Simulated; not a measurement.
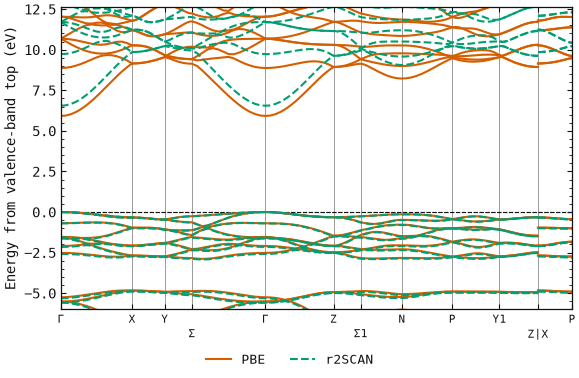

Band structures of SiO₂, space group I-42d, 6 atoms in the primitive cell (a = 4.955 Å, c = 7.311 Å (tetragonal axes)), by two methods on the same cell. Each is counted from its own valence-band top.

### How do the methods compare?

PBE gives a gap of 5.92 eV along the path and r2SCAN gives a gap of 6.55 eV along the path. Over the top 3 filled bands the two differ by 0.01 eV on average.

Settings. PBE: JTH PAW, no spin polarisation, no spin-orbit coupling, 8×8×8 k mesh, 1380 eV cutoff, Fermi-Dirac smearing of 0.05 eV. r2SCAN: built-in PAW, no spin polarisation, no spin-orbit coupling, 8×8×8 k mesh, 500 eV cutoff, Fermi-Dirac smearing of 0.05 eV.

In reduced coordinates of the cell that was run, X is (0, 0, 0.5), Y is (−0.23, 0.23, 0.5), Σ is (−0.365, 0.365, 0.365), Z is (0.5, 0.5, −0.5), Σ1 is (0.365, 0.635, −0.365), N is (0, 0.5, 0), P is (0.25, 0.25, 0.25) and Y1 is (0.5, 0.5, −0.23). Bands are joined in order of energy. LDA, GGA and most meta-GGA functionals understate gaps. The usual form of SiO2 is α-quartz. r2SCAN: the PAW data sets were made with another functional.

Wall times with 6 atoms in the input: r2SCAN band structure, 37 s on one thread of Intel Xeon at 2.3 GHz; PBE band structure, 1.8 min on 2 threads of Arm Neoverse V2. The times give a sense of scale, and aren't a controlled comparison. The hosts were shared with other jobs. The program was a development build.
